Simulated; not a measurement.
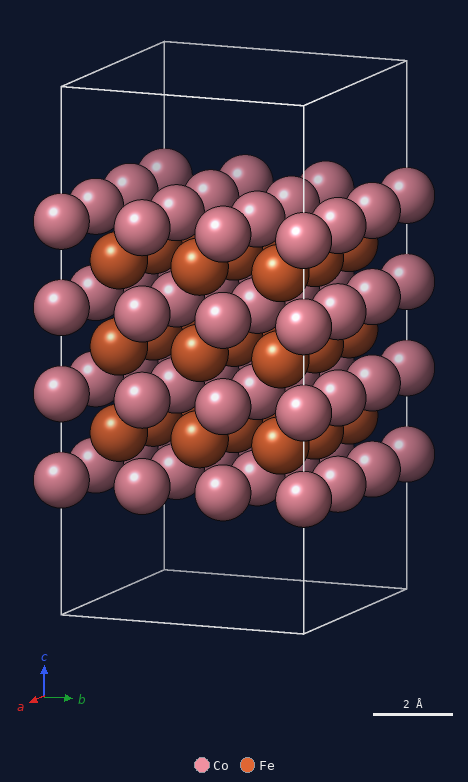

The input geometry (spheres-only view of the 3 × 3 repeat of the cell, with the vacuum cut short, seen slightly off an axis). An atom can appear more than once, as a periodic image.

Single-point calculation of Fe$_{3}$Co$_{4}$ (part 1 of 2)

System: Fe$_{3}$Co$_{4}$ (slab, 7 atoms in the cell).
Method: DFT, PBEsol, plane waves, PAW, spin-polarised.

The structure derives from an entry of the Crystallography Open Database. Some settings of this run were made unusual or wrong on purpose.

## Input file
```yaml
crystal:
  lattice:
    - [2.24033303, 0.0, 0.0]
    - [0.0, 2.24033303, 0.0]
    - [0.0, 0.0, 18.7209991]
  atoms:
    - { symbol: Co, position: [0.0, 0.0, 0.3204957154], spin: 1.98 }
    - { symbol: Fe, position: [0.5, 0.5, 0.3803304769], spin: 2.99 }
    - { symbol: Co, position: [0.0, 0.0, 0.4401652385], spin: 1.98 }
    - { symbol: Fe, position: [0.5, 0.5, 0.5], spin: 2.99 }
    - { symbol: Co, position: [0.0, 0.0, 0.5598347615], spin: 1.98 }
    - { symbol: Fe, position: [0.5, 0.5, 0.6196695231], spin: 2.99 }
    - { symbol: Co, position: [0.0, 0.0, 0.6795042846], spin: 1.98 }
basis:
  ecutwfc: 420
kpoints:
  mp_grid: { grid: [12, 12, 1] }
hamiltonian:
  xc: pbesol
scf:
  occupations: { method: gaussian, width: 0.1 }
  max_iter: 100
output:
  forces: true
  eigenvalues: true
  stress: true
magnetization:
  spin_polarized: true
efield:
  axis: 3
  dipole_correction: true
  ramp_width: 0.04
```

Run on 2 threads of Intel Xeon (Granite Rapids), 32 GiB of memory available, shared host.

Launched with:
```bash
dft run input.yaml --threads 2 --pin off --max-ram 5120MiB --backend cpu --events-out ev --progress --plain --runs-dir out
```

## What the program printed
```
Engine: dft, x86_64-unknown-linux-gnu
Pseudopotentials: kind: paw
Pseudopotential: Co, paw, valence charge 17, recommended cutoff 420 eV (normal), Co.paw
Pseudopotential: Fe, paw, valence charge 16, recommended cutoff 420 eV (normal), Fe.paw
Functional definition: PBEsol
  exchange = pbesol_x
  correlation = pbesol_c
Crystal: 7 atoms, lattice volume = 93.962 Å³
Basis set: ecut = 420 eV, 1867 PW (Γ), exchange–correlation on 30×30×256 points (8 copies of the dense FFT grid, shifted against one another)
Bands: 80, of which v1, the nominal top of the filled ones, is band 58 counted from 1 (57 counted from 0)
Symmetry: 8 space group operations
k-points: 28 of 144
Non-local potential: Co, projectors of the file, l = 0: 3, l = 1: 2, l = 2: 3, l = 3: 1
Non-local potential: Fe, projectors of the file, l = 0: 3, l = 1: 2, l = 2: 3, l = 3: 1
PAW form: soft (Blöchl's): semilocal exchange-correlation on the pseudo side does not see the compensation charge
PAW frozen core: Co, regenerated for the run's functional, and the local potential with it (the file was generated under x = pbe(κ = 0.804, μ = 0.2195149727645171), c = pbe(β = 0.06672455060314922))
PAW frozen core: Fe, regenerated for the run's functional, and the local potential with it (the file was generated under x = pbe(κ = 0.804, μ = 0.2195149727645171), c = pbe(β = 0.06672455060314922))
PAW one-centre angular grid: Co, 590 points (default); XC on 64 Gauss nodes
PAW one-centre angular grid: Fe, 590 points (default); XC on 64 Gauss nodes
Initial density: superposition of atomic densities (neutral atoms: chi_scale 0, normalization atom)
Starting moments: Σ|m| = 16.89 μB on 7 of 7 sites
Initial wavefunctions: pseudopotential atomic-orbital guess
Functional: x = pbesol(κ = 0.804, μ = 0.12345679012345678), c = pbesol(β = 0.046)
SCF iter   1: F=—  HF=-33637.988255 eV  |F-HF|=—  |Δ(HF+E_count)|=         —  Δρ=2.28e-1 (↑2.28e-1 ↓1.42e-1)  dr2=2.03e1  dr2_m=2.71e1  M=5.735 μB ∫|m|=5.760 μB  β_m=0.45  ethr=3.10e-3  p=0.000 e·Å  D=3.56e-13 V/Å  ΔV_dip=-0.00 eV  dr2_dipole=8.95e-7  V_vac-E_F(+/−)=8.23/8.23 eV  ⟨swp⟩=28.4  Hψ=52156  notcnv=0  defer=133
Mixer restart at iter 1: flushing history
efield: sawtooth ramp at fractional position 0.9800 (placed from the atoms, in the widest stretch of the axis that holds none; the zero of the levels goes with the place), width 0.0400; the density the first Hamiltonian is built on has a dipole p = 0.000 e·Å; the dipole correction subtracts the counter field D = 3.56e-13 V/Å, which shifts the + side's vacuum level by -0.00 eV against the − side's; the planar-averaged density in the ramp window peaks in size at 3.5e-5 e/Å³
preconditioner: auto → LDOS  [metal: Δε(μ)=0.002 eV  Ē_g=13.011 eV  σ=0.100 eV  W_gap=0.01  n_scr=28 (ndim 8)  ℏωp=29.7 eV  f_vac=0.484  D(μ)=7.43/eV (n_scr^D=82)]
spin=Collinear: LDOS preconditioning applied to the charge; magnetization (m = ρ↑ − ρ↓) channel mixes plain (no charge-response kernel on spin).
SCF iter   2: F=—  HF=-33653.159423 eV  |F-HF|=—  |Δ(HF+E_count)|=    1.52e1  Δρ=1.06e-1 (↑1.06e-1 ↓9.99e-2)  dr2=4.58e0  dr2_m=8.66e0  M=5.410 μB ∫|m|=5.457 μB  β_m=0.48  ethr=3.10e-3  p=0.000 e·Å  D=2.23e-4 V/Å  ΔV_dip=-0.00 eV  dr2_dipole=1.55e-5  V_vac-E_F(+/−)=7.10/7.10 eV  ⟨swp⟩=7.1  Hψ=11812  notcnv=1  defer=598
density mixer auto → msr1: a metal under ldos (density of states about μ 3.88 of a free-electron gas's, 28 screened modes)
SCF iter   3: F=—  HF=-33680.222855 eV  |F-HF|=—  |Δ(HF+E_count)|=    2.71e1  Δρ=3.47e-2 (↑3.47e-2 ↓2.81e-2)  dr2=4.35e-1  dr2_m=7.41e-1  M=4.260 μB ∫|m|=4.365 μB  β_m=0.55  ethr=3.10e-3  p=-0.000 e·Å  D=-3.72e-4 V/Å  ΔV_dip=0.01 eV  dr2_dipole=6.24e-5  V_vac-E_F(+/−)=5.22/5.21 eV  ⟨swp⟩=6.5  Hψ=10557  notcnv=0  defer=567
SCF iter   4: F=—  HF=-33684.629897 eV  |F-HF|=—  |Δ(HF+E_count)|=    4.41e0  Δρ=3.66e-2 (↑1.36e-2 ↓3.66e-2)  dr2=3.90e-1  dr2_m=5.10e-1  M=3.171 μB ∫|m|=3.299 μB  β_m=0.78  ethr=3.75e-4  p=-0.000 e·Å  D=-3.61e-5 V/Å  ΔV_dip=0.00 eV  dr2_dipole=7.84e-6  V_vac-E_F(+/−)=5.24/5.24 eV  ⟨swp⟩=4.7  Hψ=10962  notcnv=0  defer=538
SCF iter   5: F=—  HF=-33684.895113 eV  |F-HF|=—  |Δ(HF+E_count)|=   2.65e-1  Δρ=1.45e-2 (↑1.45e-2 ↓6.20e-3)  dr2=1.35e-1  dr2_m=5.13e-2  M=2.042 μB ∫|m|=2.137 μB  β_m=0.80  ethr=3.36e-4  p=-0.000 e·Å  D=-4.80e-4 V/Å  ΔV_dip=0.01 eV  dr2_dipole=1.27e-4  V_vac-E_F(+/−)=5.09/5.08 eV  ⟨swp⟩=6.1  Hψ=11669  notcnv=0  defer=549
SCF iter   6: F=—  HF=-33685.083013 eV  |F-HF|=—  |Δ(HF+E_count)|=   1.88e-1  Δρ=9.44e-3 (↑6.27e-3 ↓9.44e-3)  dr2=7.01e-2  dr2_m=2.94e-2  M=1.886 μB ∫|m|=1.955 μB  β_m=0.84  ethr=1.17e-4  p=0.000 e·Å  D=3.25e-4 V/Å  ΔV_dip=-0.01 eV  dr2_dipole=1.25e-4  V_vac-E_F(+/−)=5.24/5.24 eV  ⟨swp⟩=4.2  Hψ=11355  notcnv=0  defer=537
SCF iter   7: F=—  HF=-33685.096358 eV  |F-HF|=—  |Δ(HF+E_count)|=   1.33e-2  Δρ=6.73e-3 (↑6.73e-3 ↓1.89e-3)  dr2=3.74e-2  dr2_m=1.04e-2  M=1.813 μB ∫|m|=1.870 μB  β_m=0.92  ethr=6.04e-5  p=-0.000 e·Å  D=-3.49e-4 V/Å  ΔV_dip=0.01 eV  dr2_dipole=5.67e-5  V_vac-E_F(+/−)=5.12/5.11 eV  ⟨swp⟩=3.2  Hψ=10003  notcnv=0  defer=536
SCF iter   8: F=—  HF=-33685.099782 eV  |F-HF|=—  |Δ(HF+E_count)|=   3.42e-3  Δρ=4.37e-3 (↑3.32e-3 ↓4.37e-3)  dr2=3.26e-2  dr2_m=5.71e-4  M=1.705 μB ∫|m|=1.752 μB  β_m=0.69  ethr=3.22e-5  p=0.000 e·Å  D=2.74e-4 V/Å  ΔV_dip=-0.01 eV  dr2_dipole=3.30e-5  V_vac-E_F(+/−)=5.17/5.17 eV  ⟨swp⟩=3.4  Hψ=10491  notcnv=0  defer=531
SCF iter   9: F=—  HF=-33685.089120 eV  |F-HF|=—  |Δ(HF+E_count)|=   1.07e-2  Δρ=1.54e-3 (↑4.90e-4 ↓1.54e-3)  dr2=2.63e-3  dr2_m=6.10e-4  M=1.656 μB ∫|m|=1.701 μB  β_m=0.64  ethr=2.81e-5  p=-0.000 e·Å  D=-2.52e-5 V/Å  ΔV_dip=0.00 eV  dr2_dipole=1.18e-8  V_vac-E_F(+/−)=5.19/5.19 eV  ⟨swp⟩=3.0  Hψ=8480  notcnv=0  defer=531
SCF iter  10: F=—  HF=-33685.088995 eV  |F-HF|=—  |Δ(HF+E_count)|=   1.25e-4  Δρ=5.30e-4 (↑2.27e-4 ↓5.30e-4)  dr2=2.80e-4  dr2_m=9.82e-5  M=1.682 μB ∫|m|=1.727 μB  β_m=0.62  ethr=2.26e-6  p=0.000 e·Å  D=2.30e-5 V/Å  ΔV_dip=-0.00 eV  dr2_dipole=8.12e-7  V_vac-E_F(+/−)=5.21/5.21 eV  ⟨swp⟩=3.1  Hψ=8019  notcnv=0  defer=531
SCF iter  11: F=—  HF=-33685.089082 eV  |F-HF|=—  |Δ(HF+E_count)|=   8.73e-5  Δρ=1.55e-4 (↑1.55e-4 ↓7.40e-5)  dr2=1.46e-5  dr2_m=7.81e-6  M=1.695 μB ∫|m|=1.741 μB  β_m=0.63  ethr=2.41e-7  p=-0.000 e·Å  D=-1.81e-5 V/Å  ΔV_dip=0.00 eV  dr2_dipole=1.66e-8  V_vac-E_F(+/−)=5.21/5.21 eV  ⟨swp⟩=4.5  Hψ=8888  notcnv=0  defer=531
SCF iter  12: F=—  HF=-33685.089086 eV  |F-HF|=—  |Δ(HF+E_count)|=   3.49e-6  Δρ=6.87e-5 (↑6.87e-5 ↓2.84e-5)  dr2=2.98e-6  dr2_m=1.14e-6  M=1.693 μB ∫|m|=1.738 μB  β_m=0.81  ethr=1.26e-8  p=0.000 e·Å  D=1.43e-5 V/Å  ΔV_dip=-0.00 eV  dr2_dipole=3.84e-8  V_vac-E_F(+/−)=5.22/5.22 eV  ⟨swp⟩=7.1  Hψ=13708  notcnv=0  defer=531
SCF iter  13: F=—  HF=-33685.089087 eV  |F-HF|=—  |Δ(HF+E_count)|=   1.65e-6  Δρ=3.36e-5 (↑3.26e-5 ↓3.36e-5)  dr2=2.01e-6  dr2_m=2.32e-7  M=1.693 μB ∫|m|=1.738 μB  β_m=0.75  ethr=2.57e-9  p=-0.000 e·Å  D=-3.06e-5 V/Å  ΔV_dip=0.00 eV  dr2_dipole=1.90e-8  V_vac-E_F(+/−)=5.22/5.22 eV  ⟨swp⟩=5.0  Hψ=11266  notcnv=0  defer=531
SCF iter  14: F=—  HF=-33685.089088 eV  |F-HF|=—  |Δ(HF+E_count)|=   4.18e-7  Δρ=1.39e-5 (↑9.43e-6 ↓1.39e-5)  dr2=1.69e-7  dr2_m=5.05e-8  M=1.693 μB ∫|m|=1.738 μB  β_m=0.79  ethr=1.74e-9  p=0.000 e·Å  D=1.21e-5 V/Å  ΔV_dip=-0.00 eV  dr2_dipole=7.82e-9  V_vac-E_F(+/−)=5.22/5.22 eV  ⟨swp⟩=4.0  Hψ=9930  notcnv=0  defer=531
SCF iter  15: F=—  HF=-33685.089088 eV  |F-HF|=—  |Δ(HF+E_count)|=   1.29e-7  Δρ=7.00e-6 (↑6.62e-6 ↓7.00e-6)  dr2=1.04e-7  dr2_m=5.70e-9  M=1.693 μB ∫|m|=1.738 μB  β_m=0.70  ethr=1.46e-10  p=-0.000 e·Å  D=-6.54e-6 V/Å  ΔV_dip=0.00 eV  dr2_dipole=4.15e-11  V_vac-E_F(+/−)=5.22/5.22 eV  ⟨swp⟩=6.7  Hψ=11341  notcnv=3  defer=531
SCF iter  16: F=—  HF=-33685.089088 eV  |F-HF|=—  |Δ(HF+E_count)|=   2.52e-8  Δρ=3.17e-6 (↑1.69e-6 ↓3.17e-6)  dr2=1.42e-8  dr2_m=2.02e-9  M=1.693 μB ∫|m|=1.738 μB  β_m=0.73  ethr=8.94e-11  p=-0.000 e·Å  D=-8.52e-7 V/Å  ΔV_dip=0.00 eV  dr2_dipole=8.24e-12  V_vac-E_F(+/−)=5.22/5.22 eV  ⟨swp⟩=4.1  Hψ=9489  notcnv=0  defer=531
SCF iter  17: F=-33685.089088 eV  HF=-33685.089088 eV  |F-HF|=2.56e-8  |Δ(HF+E_count)|=   9.09e-9  Δρ=2.05e-6 (↑1.62e-6 ↓2.05e-6)  dr2=2.66e-8  dr2_m=1.07e-10  M=1.693 μB ∫|m|=1.738 μB  ethr=1.23e-11  p=-0.000 e·Å  D=-7.25e-7 V/Å  ΔV_dip=0.00 eV  dr2_dipole=3.31e-9  V_vac-E_F(+/−)=5.22/5.22 eV  ⟨swp⟩=51.7  Hψ=63437  notcnv=0
WARN: efield: at this solve's end the planar-averaged density reaches 2.55e-5 e/Å³ inside the ramp window [0.9266, 0.0734] (bound 1e-5 e/Å³), and -2.17e-5 e/Å³ on another of its planes; by the running means of the window's planes the mean density over a ramp is at most 1.44e-5 e/Å³, which is held to the bound (the quickstart, § The vacuum guard, A window that rings); the window's nearer edge stands 4.63 Å from this solve's nearest atom along the axis. Its work functions, free energy, forces, stress, dipole, levels and responses can be off, and this figure does not tell by how much. A short vacuum, a low `basis.ecutwfc` or `basis.ecutrho_ratio` and negative occupations (`scf.occupations.method`) can put density there. See the manual's quickstart, § The vacuum guard
SCF 1 converged in 17 iterations: F = -33685.089088 eV  dr2 = 2.66e-8
  greatest PAW one-centre occupation: 1.007 electrons in one spin orbital (limit 2), on the Fe atom at site 3 (counted from 0), in its partial waves of l = 1
```

Timing: the run behind this (7 atoms in its input) took 58 s on 2 threads of Intel Xeon 6975P-C (Granite Rapids). The machine was shared, and the program was a development build.
